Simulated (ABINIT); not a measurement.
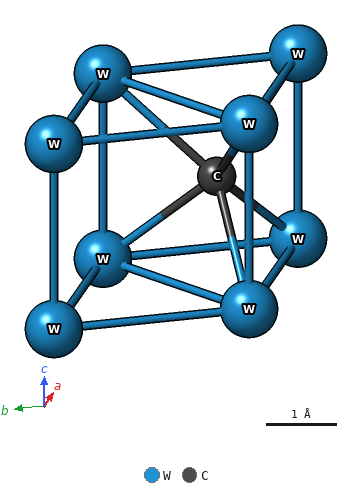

Fig. 1: The structure as given in the input (ball-and-stick view of the cell of the calculation, seen at an oblique angle). An atom can appear more than once, as a periodic image. Near neighbours in the periodic cell (some may lie outside the picture): W has 6 C at 2.20 Å and 8 W at 2.84 to 2.91 Å; C has 6 W at 2.20 Å.

**Single-point calculation of WC**

WC (P-6m2, 2 atoms in the cell), computed with Kohn-Sham DFT of a periodic cell, PBE, PseudoDojo NC SR PBE v0.4 stringent, no spin polarisation (ABINIT 10.8.3).

The structure derives from an entry of the Crystallography Open Database.

## The program's output
```
.Version 10.8.3 of ABINIT
 Symmetries : space group P-6 m 2 (#187); Bravais hP (primitive hexag.)
================================================================================
 Values of the parameters that define the memory need of the present run
     intxc =       0    ionmov =       0      iscf =       7    lmnmax =       8
     lnmax =       8     mgfft =      40  mpssoang =       4    mqgrid =    3001
     natom =       2  nloc_mem =       1    nspden =       1   nspinor =       1
    nsppol =       1      nsym =      12    n1xccc =    2501    ntypat =       2
    occopt =       4   xclevel =       2
       mpw =        1776          nfft =       57600          nkpt =          70
================================================================================
================================================================================

--------------------------------------------------------------------------------
------------- Echo of variables that govern the present computation ------------
--------------------------------------------------------------------------------
 -outvars: echo values of preprocessed input variables --------
            acell      1.0000000000E+00  1.0000000000E+00  1.0000000000E+00 Bohr
              amu      1.83850000E+02  1.20110000E+01
        boxcutmin      2.30000000E+00
             ecut      4.10000000E+01 Hartree
           enunit           1
                       outvar_i_n : Printing only first  50 k-points.
              ixc          11
                       outvar_i_n : Printing only first  50 k-points.
         kptrlatt       10    0    0      0   10    0      0    0    9
          kptrlen      4.82435741E+01
            natom           2
            nband          13
            ngfft          40      40      36
             nkpt          70
            nstep         100
             nsym          12
           ntypat           2
                       prtocc : prtvol=0, do not print more k-points.
           occopt           4
           prtden           0
        prtebands           0
           prteig           0
            prtwf           0
            rprim      5.4924889812E+00  0.0000000000E+00  0.0000000000E+00
                      -2.7462444906E+00  4.7566349877E+00  0.0000000000E+00
                       0.0000000000E+00  0.0000000000E+00  5.3603971251E+00
          spgroup         187
           tolvrs      1.00000000E-10
           tsmear      3.67493000E-03 Hartree
            typat      1  2
                       outvars : Printing only first  50 k-points.
           xangst      0.0000000000E+00  0.0000000000E+00  0.0000000000E+00
                       1.4532499990E+00  8.3903427812E-01  1.4182999990E+00
            xcart      0.0000000000E+00  0.0000000000E+00  0.0000000000E+00
                       2.7462444906E+00  1.5855449959E+00  2.6801985626E+00
             xred      0.0000000000E+00  0.0000000000E+00  0.0000000000E+00
                       6.6666666667E-01  3.3333333333E-01  5.0000000000E-01
            znucl       74.00000    6.00000

================================================================================

 chkinp: Checking input parameters for consistency.

================================================================================
== DATASET  1 ==================================================================

--- !DatasetInfo
iteration_state: {dtset: 1, }
dimensions: {natom: 2, nkpt: 70, mband: 13, nsppol: 1, nspinor: 1, nspden: 1, mpw: 1776, }
cutoff_energies: {ecut:  41.0, pawecutdg:  -1.0, }
electrons: {nelect:   1.80000000E+01, charge:   0.00000000E+00, occopt:   4.00000000E+00, tsmear:   3.67493000E-03, }
meta: {optdriver: 0, ionmov: 0, optcell: 0, iscf: 7, paral_kgb: 0, }
...

 Exchange-correlation functional for the present dataset will be:
  GGA: Perdew-Burke-Ernzerhof functional - ixc=11
  J.P.Perdew, K.Burke, M.Ernzerhof, PRL 77, 3865 (1996)

 Real(R)+Recip(G) space primitive vectors, cartesian coordinates (Bohr,Bohr^-1):
 R(1)=  5.4924890  0.0000000  0.0000000  G(1)=  0.1820668  0.1051163  0.0000000
 R(2)= -2.7462445  4.7566350  0.0000000  G(2)=  0.0000000  0.2102327  0.0000000
 R(3)=  0.0000000  0.0000000  5.3603971  G(3)=  0.0000000  0.0000000  0.1865533
 Unit cell volume ucvol=  1.4004448E+02 bohr^3
 Angles (23,13,12)=  9.00000000E+01  9.00000000E+01  1.20000000E+02 degrees

 getcut: wavevector=  0.0000  0.0000  0.0000  ngfft=  40  40  36
         ecut(hartree)=     41.000   => boxcut(ratio)=   2.32996

 getcut : COMMENT -
  Note that boxcut > 2.2 ; recall that boxcut=Gcut(box)/Gcut(sphere) = 2
  is sufficient for exact treatment of convolution.
  Such a large boxcut is a waste : you could raise ecut
  e.g. ecut=   55.644319 Hartrees makes boxcut=2

--- Pseudopotential description ------------------------------------------------
- pspini: atom type   1  psp file is ./W.upf
12 -101130 3 -1 1396                          pspcod,pspxc,lmax,lloc,mmax
     nproj     2     2     2     2

- pspini: atom type   2  psp file is ./C.upf
12 -101130 1 -1 1248                          pspcod,pspxc,lmax,lloc,mmax
     nproj     2     2     0     0

   2.88375514E+02                                ecore*ucvol(ha*bohr**3)
--------------------------------------------------------------------------------

================================================================================

--- !BeginCycle
iteration_state: {dtset: 1, }
solver: {iscf: 7, nstep: 100, nline: 4, wfoptalg: 0, }
tolerances: {tolvrs: 1.00E-10, }
...

     iter   Etot(hartree)      deltaE(h)  residm     vres2
 ETOT  1  -81.727169995385    -8.173E+01 4.449E-01 1.039E+03
 ETOT  2  -81.648682504268     7.849E-02 1.161E-01 1.790E+03
 ETOT  3  -81.887119301187    -2.384E-01 1.345E-02 1.428E+00
 ETOT  4  -81.887376682388    -2.574E-04 1.436E-02 1.474E-01
 ETOT  5  -81.887384441188    -7.759E-06 1.158E-02 4.863E-02
 ETOT  6  -81.887390385253    -5.944E-06 1.153E-02 3.620E-03
 ETOT  7  -81.887390886286    -5.010E-07 3.357E-03 1.580E-05
 ETOT  8  -81.887390888548    -2.262E-09 2.171E-03 3.127E-07
 ETOT  9  -81.887390888579    -3.081E-11 6.339E-04 5.343E-08
 ETOT 10  -81.887390888587    -7.944E-12 9.803E-04 1.113E-10
 ETOT 11  -81.887390888587    -5.258E-13 2.813E-04 6.744E-13

 At SCF step   11       vres2   =  6.74E-13 < tolvrs=  1.00E-10 =>converged.

 Cartesian components of stress tensor (hartree/bohr^3)
  sigma(1 1)= -2.03881519E-04  sigma(3 2)=  0.00000000E+00
  sigma(2 2)= -2.03881519E-04  sigma(3 1)=  0.00000000E+00
  sigma(3 3)= -1.77367143E-04  sigma(2 1)=  0.00000000E+00

--- !ResultsGS
iteration_state: {dtset: 1, }
comment   : Summary of ground state results
lattice_vectors:
- [  5.4924890,   0.0000000,   0.0000000, ]
- [ -2.7462445,   4.7566350,   0.0000000, ]
- [  0.0000000,   0.0000000,   5.3603971, ]
lattice_lengths: [   5.49249,    5.49249,    5.36040, ]
lattice_angles: [ 90.000,  90.000, 120.000, ] # degrees, (23, 13, 12)
lattice_volume:   1.4004448E+02
convergence: {deltae: -5.258E-13, res2:  6.744E-13, residm:  2.813E-04, diffor: null, }
etotal    :  -8.18873909E+01
entropy   :   0.00000000E+00
fermie    :   6.40991598E-01
cartesian_stress_tensor: # hartree/bohr^3
- [ -2.03881519E-04,   0.00000000E+00,   0.00000000E+00, ]
- [  0.00000000E+00,  -2.03881519E-04,   0.00000000E+00, ]
- [  0.00000000E+00,   0.00000000E+00,  -1.77367143E-04, ]
pressure_GPa:   5.7384E+00
xred      :
- [  0.0000E+00,   0.0000E+00,   0.0000E+00,  W]
- [  6.6667E-01,   3.3333E-01,   5.0000E-01,  C]
cartesian_forces: # hartree/bohr
- [ -0.00000000E+00,  -0.00000000E+00,  -0.00000000E+00, ]
- [ -0.00000000E+00,  -0.00000000E+00,  -0.00000000E+00, ]
force_length_stats: {min:   0.00000000E+00, max:   0.00000000E+00, mean:   0.00000000E+00, }
...

 Integrated electronic density in atomic spheres:
 ------------------------------------------------
 Atom  Sphere_radius  Integrated_density
    1        2.00000         10.17796070
    2        2.00000          4.09074643
================================================================================

 ----iterations are completed or convergence reached----

 Mean square residual over all n,k,spin=   87.972E-08; max=  28.134E-05
 reduced coordinates (array xred) for    2 atoms
       0.000000000000      0.000000000000      0.000000000000
       0.666666666667      0.333333333333      0.500000000000
 rms dE/dt=  0.0000E+00; max dE/dt=  0.0000E+00; dE/dt below (all hartree)
    1       0.000000000000      0.000000000000      0.000000000000
    2       0.000000000000      0.000000000000      0.000000000000

 cartesian coordinates (angstrom) at end:
    1      0.00000000000000     0.00000000000000     0.00000000000000
    2      1.45324999900754     0.83903427812236     1.41829999903425

 cartesian forces (hartree/bohr) at end:
    1     -0.00000000000000    -0.00000000000000    -0.00000000000000
    2     -0.00000000000000    -0.00000000000000    -0.00000000000000
 frms,max,avg= 0.0000000E+00 0.0000000E+00   0.000E+00  0.000E+00  0.000E+00 h/b

 cartesian forces (eV/Angstrom) at end:
    1     -0.00000000000000    -0.00000000000000    -0.00000000000000
    2     -0.00000000000000    -0.00000000000000    -0.00000000000000
 frms,max,avg= 0.0000000E+00 0.0000000E+00   0.000E+00  0.000E+00  0.000E+00 e/A
 length scales=  1.000000000000  1.000000000000  1.000000000000 bohr
              =  0.529177210544  0.529177210544  0.529177210544 angstroms
 Fermi (or HOMO) energy (eV) =  17.44227   Average Vxc (eV)= -14.17090
 Eigenvalues (   eV  ) for nkpt=  70  k points:
 kpt#   1, nband= 13, wtk=  0.00111, kpt=  0.0000  0.0000  0.0000 (reduced coord)
 -56.58154  -20.56649  -20.45834  -20.45834    2.97180   13.12430   14.09096   14.09096
  17.49916   20.66785   20.66785   23.03447   23.03582
 prteigrs : prtvol=0 or 1, do not print more k-points.

--- !EnergyTerms
iteration_state     : {dtset: 1, }
comment             : Components of total free energy in Hartree
kinetic             :  2.44144226803671E+01
hartree             :  8.73530008350112E+00
xc                  : -1.87456677704138E+01
Ewald energy        : -6.60113243272677E+01
psp_core            :  2.05917091639745E+00
local_psp           : -4.47314532835968E+01
non_local_psp       :  1.23921779960536E+01
internal            : -8.18873737049590E+01
'-kT*entropy'       : -1.71836280964820E-05
total_energy        : -8.18873908885871E+01
total_energy_eV     : -2.22826942214497E+03
band_energy         : -4.25277970853356E+00
...

 Cartesian components of stress tensor (hartree/bohr^3)
  sigma(1 1)= -2.03881519E-04  sigma(3 2)=  0.00000000E+00
  sigma(2 2)= -2.03881519E-04  sigma(3 1)=  0.00000000E+00
  sigma(3 3)= -1.77367143E-04  sigma(2 1)=  0.00000000E+00

-Cartesian components of stress tensor (GPa)         [Pressure=  5.7384E+00 GPa]
- sigma(1 1)= -5.99840138E+00  sigma(3 2)=  0.00000000E+00
- sigma(2 2)= -5.99840138E+00  sigma(3 1)=  0.00000000E+00
- sigma(3 3)= -5.21832151E+00  sigma(2 1)=  0.00000000E+00

== END DATASET(S) ==============================================================
================================================================================

 -outvars: echo values of variables after computation  --------
            acell      1.0000000000E+00  1.0000000000E+00  1.0000000000E+00 Bohr
           etotal     -8.1887390889E+01
            fcart     -0.0000000000E+00 -0.0000000000E+00 -0.0000000000E+00
                      -0.0000000000E+00 -0.0000000000E+00 -0.0000000000E+00
            rprim      5.4924889812E+00  0.0000000000E+00  0.0000000000E+00
                      -2.7462444906E+00  4.7566349877E+00  0.0000000000E+00
                       0.0000000000E+00  0.0000000000E+00  5.3603971251E+00
           strten     -2.0388151890E-04 -2.0388151875E-04 -1.7736714308E-04
                       0.0000000000E+00  0.0000000000E+00  0.0000000000E+00
           xangst      0.0000000000E+00  0.0000000000E+00  0.0000000000E+00
                       1.4532499990E+00  8.3903427812E-01  1.4182999990E+00
             xred      0.0000000000E+00  0.0000000000E+00  0.0000000000E+00
                       6.6666666667E-01  3.3333333333E-01  5.0000000000E-01
 Calculation completed.
```

The run was set up as follows.

## Input file
```
# Pseudopotentials
pp_dirpath "./"
pseudos "W.upf, C.upf"

# Structure
acell 3*1.0
rprim
     5.4924889812     0.0000000000     0.0000000000
    -2.7462444906     4.7566349877     0.0000000000
     0.0000000000     0.0000000000     5.3603971251
ntypat 2
znucl 74 6
natom 2
typat 1 2
xred
     0.0000000000     0.0000000000     0.0000000000
     0.6666666667     0.3333333333     0.5000000000

# Plane-wave basis
ecut 41.0

# k points
kptopt 1
ngkpt 10 10 9
nshiftk 1
shiftk 0.0 0.0 0.0

# Exchange and correlation
ixc 11

# Bands and occupations
nband 13
occopt 4
tsmear 0.00367493

# SCF cycle
nstep 100
tolvrs 1.0e-10
boxcutmin 2.3

# Output
iomode 3
prtwf 0
prtden 0
prteig 0
prtebands 0
enunit 1
```

Command:
```bash
abinit run.abi > log 2>&1
```

## Key numbers

| quantity | value |
| --- | --- |
| outcome | converged |
| space group (tolerance 0.01 Å) | P-6m2 (187) |
| electrons treated | 18 |
| free energy | −2228.2694 eV |
| Fermi energy | 17.442 eV |
| gap on the k-point mesh | none (metallic) |
| pressure | 5.74 GPa |
| largest force (length of the vector) | under 0.001 eV/Å |
| hardware | 1 thread of Arm Neoverse V2, 24 GiB of memory available, shared host |
| wall time | 52 s |
| peak memory | 0.09 GiB |

Spin–orbit coupling is left out, which matters for W. The cell is under a pressure of 5.7 GPa at this level, so it is not at its volume of zero pressure.
